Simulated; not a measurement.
Band-structure calculation, with input and output: MoSi2

- system: MoSi2 (3 atoms in the cell)
- method: DFT, PBEsol, all-electron LAPW, scalar-relativistic, no spin polarisation

The structure derives from an entry of the Crystallography Open Database. It belongs to a series of runs on one base structure; here: equal xx and yy strain of +1 %. Figures and captions count atoms from 1; the log counts them from 0 in places.

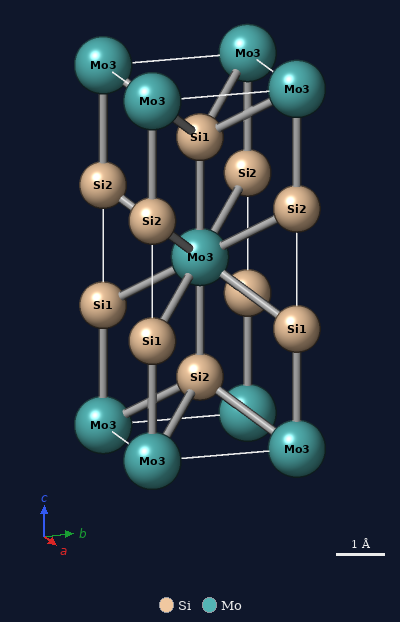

Fig. 1: The structure as given in the input (ball-and-stick view of the cell 2 times as large as that of the calculation, set on its symmetry axes, seen slightly off an axis; atoms are numbered from 1 in the order of the input). An atom can appear more than once, as a periodic image.

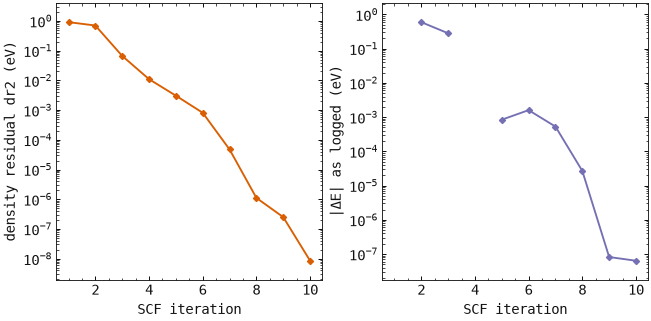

Fig. 2: Convergence of the self-consistent field: density residual dr2 and size of the energy change against the SCF iteration. The residual falls at every step.

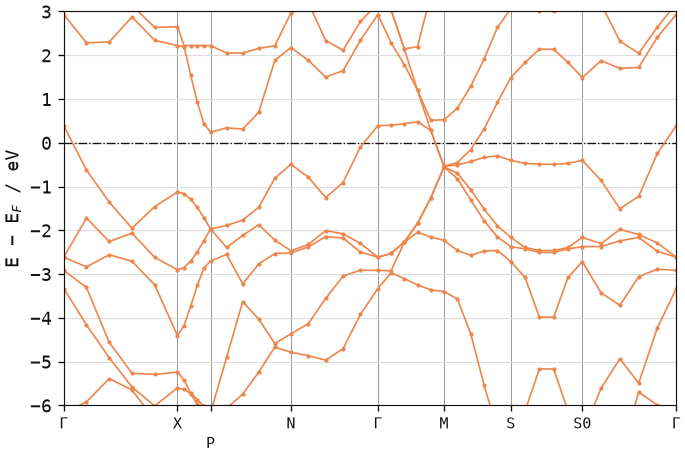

Fig. 3: Band structure along Γ–X–P–N–Γ–M–S–S0–Γ, with energies from the Fermi level. Bands cross the Fermi level: a metal at this level of theory.

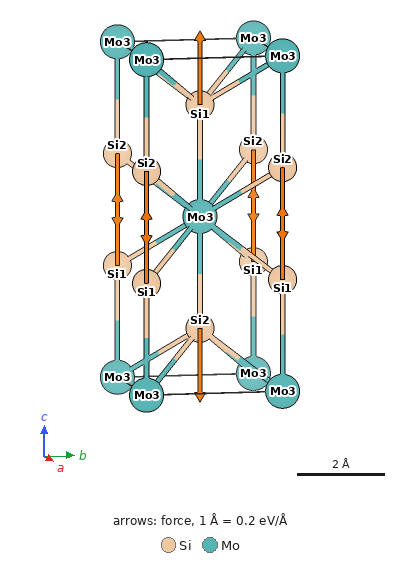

Fig. 4: Forces on the atoms as orange arrows (ball-and-stick view of the cell 2 times as large as that of the calculation, set on its symmetry axes, seen slightly off an axis; atoms are numbered from 1 in the order of the input). The largest act on Si1, Si2 (0.35 eV/Å). The geometry is not a stationary point of this energy.

The input that produced these results follows, with the program's output.

Input file
```yaml
crystal:
  lattice:
    - [-1.616, 1.616, 3.9305]
    - [1.616, -1.616, 3.9305]
    - [1.616, 1.616, -3.9305]
  atoms:
    - { symbol: Si, position: [0.333, 0.333, 0.0] }
    - { symbol: Si, position: [0.667, 0.667, 0.0] }
    - { symbol: Mo, position: [0.0, 0.0, 0.0] }
kpoints:
  mp_grid: { grid: [16, 16, 16] }
  band_path:
    path:
      - [0.0, 0.0, 0.0]
      - [0.0, 0.0, 0.5]
      - [0.25, 0.25, 0.25]
      - [0.0, 0.5, 0.0]
      - [0.0, 0.0, 0.0]
      - [0.5, 0.5, -0.5]
      - [0.2922597691, 0.7077402309, -0.2922597691]
      - [-0.2922597691, 0.2922597691, 0.2922597691]
      - [0.0, 0.0, 0.0]
    npoints: 5
scf:
  occupations: { method: fermi_dirac, width: 0.08 }
hamiltonian:
  xc: pbesol
  pseudopotentials: { kind: all_electron, lapw: { basis_error: 0.001 } }
output:
  forces: true
  stress: true
  eigenvalues: true
```

Run as:
```bash
dft run input.yaml --threads 1 --pin off --max-ram 4096MiB --backend cpu --events-out ev --progress --plain --runs-dir out
```

The program's output
```
LAPW: plane waves up to 7.639 Å⁻¹, error target 1.0e-3 eV per atom; small_component_spin mean_spin; Si in spheres of 1.171 Å, 12 of its electrons in bands, Dirac shells []; Mo in spheres of 1.447 Å, 24 of its electrons in bands, Dirac shells [] (how accurate: hamiltonian.pseudopotentials.lapw.basis_error, Limitations)
Engine: dft, aarch64-unknown-linux-gnu
Pseudopotentials: kind: all_electron
Pseudopotential: Si, LAPW, valence charge 12, lapw/all_electron/scalar/gaussian/Si, Koelling and Harmon's equation, gaussian nucleus
Pseudopotential: Mo, LAPW, valence charge 24, lapw/all_electron/scalar/gaussian/Mo, Koelling and Harmon's equation, gaussian nucleus
Functional definition: PBEsol
  exchange = pbesol_x
  correlation = pbesol_c
Crystal: 3 atoms, lattice volume = 41.057 Å³
Basis set: ecut = 222.34194891399068 eV, 309 PW (Γ), FFT grids on a1+a3, a2+a3, a3, exchange–correlation at level 2
Bands: 29, of which v1, the nominal top of the filled ones, is band 24 counted from 1 (23 counted from 0)
Symmetry: 16 space group operations
Space group: I4/mmm (ITA 139), of the structure as read, at distance tolerance 3.4e-5 Å
k-points: 349 of 4096
Non-local potential: Si, projectors of the file, none
Non-local potential: Mo, projectors of the file, none
Initial density: superposition of atomic densities (chi_scale 0.1, normalization cell, long waves kept (reshape's long-wave potential 0.00 eV rms))
Initial wavefunctions: plane waves of lowest kinetic energy (no species holds an atomic orbital)
Functional: x = pbesol(κ = 0.804, μ = 0.12345679012345678), c = pbesol(β = 0.046)
iter 1 solved again at ethr=1.90e-3 eV; its pass at ethr=1.00e-1 eV (dr2=9.10e-1 eV) is discarded
SCF iter   1: F=—  HF=-125877.922930 eV  |F-HF|=—  |Δ(HF+E_count)|=         —  Δρ=4.31e-2  dr2=9.13e-1  ethr=1.90e-3  ⟨swp⟩=2.0  Hψ=67170  notcnv=0
preconditioner: auto → Kerker (q_TF=auto, 2.800 Å⁻¹)  [metal: Δε(μ)=0.057 eV  Ē_g=8.421 eV  σ=0.080 eV  W_gap=0.17  n_scr=14 (ndim 8)  ℏωp=21.7 eV  f_vac=0.000  D(μ)=0.47/eV (n_scr^D=0)]
SCF iter   2: F=—  HF=-125877.327134 eV  |F-HF|=—  |Δ(HF+E_count)|=   5.96e-1  Δρ=2.95e-2  dr2=7.03e-1  ethr=1.90e-3  ⟨swp⟩=3.0  Hψ=31565  notcnv=0
iter 3 solved again at ethr=1.39e-4 eV; its pass at ethr=1.47e-3 eV (dr2=6.68e-2 eV) is discarded
SCF iter   3: F=—  HF=-125877.044726 eV  |F-HF|=—  |Δ(HF+E_count)|=   2.82e-1  Δρ=1.41e-2  dr2=6.67e-2  ethr=1.39e-4  ⟨swp⟩=2.0  Hψ=49147  notcnv=0
SCF iter   4: F=—  HF=-125877.018440 eV  |F-HF|=—  |Δ(HF+E_count)|=         —  Δρ=3.88e-3  dr2=1.10e-2  ethr=1.39e-4  ⟨swp⟩=2.0  Hψ=28029  notcnv=0
the basis was enlarged: its passes take 12.1 MiB over the memory plan, 1 of 1 planned eigensolver slots
SCF iter   5: F=—  HF=-125877.017598 eV  |F-HF|=—  |Δ(HF+E_count)|=   8.42e-4  Δρ=2.13e-3  dr2=3.06e-3  ethr=2.30e-5  ⟨swp⟩=2.1  Hψ=28757  notcnv=0
SCF iter   6: F=—  HF=-125877.015996 eV  |F-HF|=—  |Δ(HF+E_count)|=   1.60e-3  Δρ=1.08e-3  dr2=8.13e-4  ethr=6.38e-6  ⟨swp⟩=2.0  Hψ=28652  notcnv=0
SCF iter   7: F=—  HF=-125877.015467 eV  |F-HF|=—  |Δ(HF+E_count)|=   5.29e-4  Δρ=2.58e-4  dr2=4.74e-5  ethr=1.69e-6  ⟨swp⟩=2.0  Hψ=28639  notcnv=0
SCF iter   8: F=—  HF=-125877.015440 eV  |F-HF|=—  |Δ(HF+E_count)|=   2.68e-5  Δρ=3.91e-5  dr2=1.11e-6  ethr=9.87e-8  ⟨swp⟩=2.0  Hψ=28640  notcnv=0
SCF iter   9: F=—  HF=-125877.015440 eV  |F-HF|=—  |Δ(HF+E_count)|=   8.18e-8  Δρ=1.62e-5  dr2=2.50e-7  ethr=2.31e-9  ⟨swp⟩=2.0  Hψ=28639  notcnv=0
SCF iter  10: F=-125877.015440 eV  HF=-125877.015440 eV  |F-HF|=1.52e-8  |Δ(HF+E_count)|=   6.38e-8  Δρ=3.16e-6  dr2=8.52e-9  ethr=5.20e-10  ⟨swp⟩=2.0  Hψ=28639  notcnv=0
SCF 1 converged in 10 iterations: F = -125877.015440 eV  dr2 = 8.52e-9
NSCF: frozen V_eff on 41 k-points
SCF converged after 10 iterations
Free energy (F): -125877.015440 eV
Harris-Foulkes:  -125877.015440 eV  (|F-HF|=1.52e-8)
Internal energy: -125877.009187 eV  (E = F + TS)
E sigma→0 (E₀):  -125877.012313 eV
Entropy (-TS):   -0.006253 eV (-2.084 meV/atom)
Fermi energy:    17.585501 eV
--- Per-component energies (eV) ---
  E_band       = -3345.296553
  E_kinetic    = 129900.365682
  E_xc         = -4422.410179
  E_electrostatic = -251354.964689  (all electrons and nuclei)
  E_smearing   = -0.006253  (= −TS)
  E_closure    = 0.000000  (closes the sum)
  E_atoms      = -125851.974525  (free atoms, spherical and without spin; not in F)
  Σ components = -125877.015440   (vs F -125877.015440, Δ=0.00e0)
  Basis errors (estimates in eV, not in F): energy 3.3e-4 per atom: plane waves 2.9e-4 (1.5e-4 summed), levels above the bands 2.4e-29, relativity 1.0e-8, radial functions 4.2e-5, core shells 9.0e-7; eigenvalues (radial functions only) 1.6e-6; not estimated: angular momenta, meshes, grids; target (lapw.basis_error) 1.0e-3; muffin-tin radii Si 1.171 Å, Mo 1.447 Å
--- Forces (eV/Å), atoms counted from 1 ---
  atom   1  Si    -0.00000000    -0.00000000     0.35039385
  atom   2  Si     0.00000000    -0.00000000    -0.35039385
  atom   3  Mo     0.00000000     0.00000000     0.00000000
  max |Σ_I F_I| component: 5.64e-18 eV/Å
--- Stress (GPa, compression-positive) ---
       -7.145430       0.000000      -0.000000
        0.000000      -7.145430       0.000000
       -0.000000       0.000000      -5.196216
  P = ⅓ Tr σ = -6.4957 GPa (-64.957 kbar)
--- Band table (eV; the first three rows and the last of 349) ---
  k-point 0: bands = ["-199.7872", "-199.7655", "-199.7561", "-199.7467", "-199.7467", "-116.4313", "-116.4295", "-72.7226", "-72.7226", "-72.7181", "-72.7181", "-72.7074", "-72.7008", "-43.0524", "-17.2229", "-17.1412", "-17.1412", "4.3251", "11.4049", "14.2544", "14.6672", "14.9695", "14.9695", "17.9746", "20.5153", "20.7673", "21.1225", "21.1225", "21.6193"]
  k-point 1: bands = ["-199.7872", "-199.7655", "-199.7561", "-199.7467", "-199.7467", "-116.4312", "-116.4295", "-72.7226", "-72.7224", "-72.7183", "-72.7181", "-72.7073", "-72.7009", "-43.0511", "-17.2212", "-17.1500", "-17.1487", "4.4432", "11.5098", "13.7891", "14.6702", "14.6990", "15.4742", "17.5359", "20.1654", "20.9281", "20.9807", "21.1756", "21.9076"]
  k-point 2: bands = ["-199.7872", "-199.7655", "-199.7561", "-199.7467", "-199.7467", "-116.4311", "-116.4296", "-72.7227", "-72.7219", "-72.7191", "-72.7181", "-72.7070", "-72.7010", "-43.0477", "-17.2164", "-17.1743", "-17.1700", "4.7912", "11.7960", "13.2017", "13.9750", "14.7996", "16.0736", "16.5273", "19.7380", "20.8532", "21.2363", "21.2889", "22.1503"]
  k-point 348: bands = ["-199.7872", "-199.7655", "-199.7561", "-199.7467", "-199.7467", "-116.4309", "-116.4299", "-72.7229", "-72.7229", "-72.7178", "-72.7178", "-72.7046", "-72.7036", "-43.0518", "-17.2459", "-17.1428", "-17.1428", "6.1614", "7.7246", "14.1852", "15.3545", "17.0322", "17.0322", "17.0486", "17.0486", "18.1113", "22.3165", "22.5719", "23.5173"]
```

Summary

| quantity | value |
| --- | --- |
| outcome | converged |
| space group (tolerance 0.01 Å) | I4/mmm (139) |
| electrons in bands | 48 |
| free energy | −125877.0154 eV |
| Fermi energy | 17.586 eV |
| pressure | −6.50 GPa |
| electronic character | metal |
| largest force (length of the vector) | 0.350 eV/Å |
| hardware | 1 thread of Arm Neoverse V1, 112 GiB of memory available, shared host |
| wall time | 1.9 min |
| peak memory | 1.1 GiB |

The cell is under a tension of 6.5 GPa at this level, so it is not at its volume of zero pressure.
